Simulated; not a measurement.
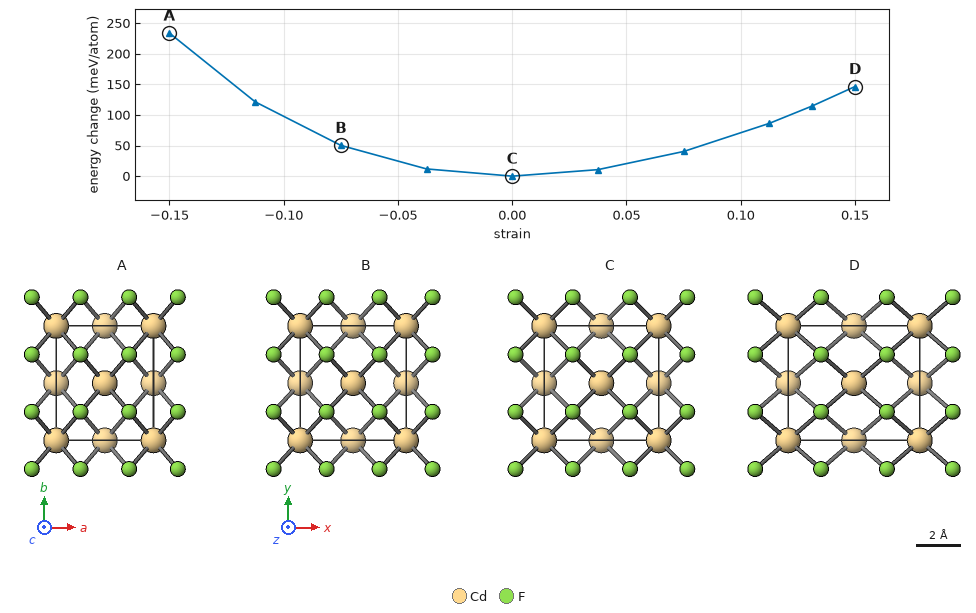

Crystalline CdF2 (Fm-3m): the cell is strained along x alone, with the atoms kept at their fractional coordinates. x, y and z are the Cartesian axes of the input. The lettered frames are marked on the plot. The picture is a ball-and-stick view of the conventional cell (4 times the calculation's cell), seen along the c axis. Lengths and directions refer to the drawn axes.

The calculation used DFT LDA, scalar-relativistic, plane waves, PAW. Set-up: plane-wave cutoff 420 eV; k-point mesh 8 × 8 × 8; occupations gaussian; smearing width 0.05 eV; no spin polarisation. Energies (free energies at the smearing named) are counted from the relaxed crystal.

What does the scan show?

Answer. Of the computed points the lowest is at the strain 0.00, 0.0 meV/atom. The distortion takes the space group from Fm-3m to I4/mmm. At the strain −0.15 the cell of the drawing goes a 5.298 → 4.503 Å.

The computed points:

| strain | energy change (meV/atom) |
| --- | --- |
| −0.1500 | 233.8 |
| −0.1125 | 121.5 |
| −0.0750 | 50.3 |
| −0.0375 | 11.8 |
| 0.0000 | 0.0 |
| 0.0375 | 10.6 |
| 0.0750 | 40.3 |
| 0.1125 | 86.2 |
| 0.1312 | 114.5 |
| 0.1500 | 146.4 |

Run times: 10 of the runs behind this (LDA single point; inputs of 3 atoms) took 1.4 to 3.6 s of wall time each (median 2.5 s), on one thread (processor not recorded). The program was a development build.
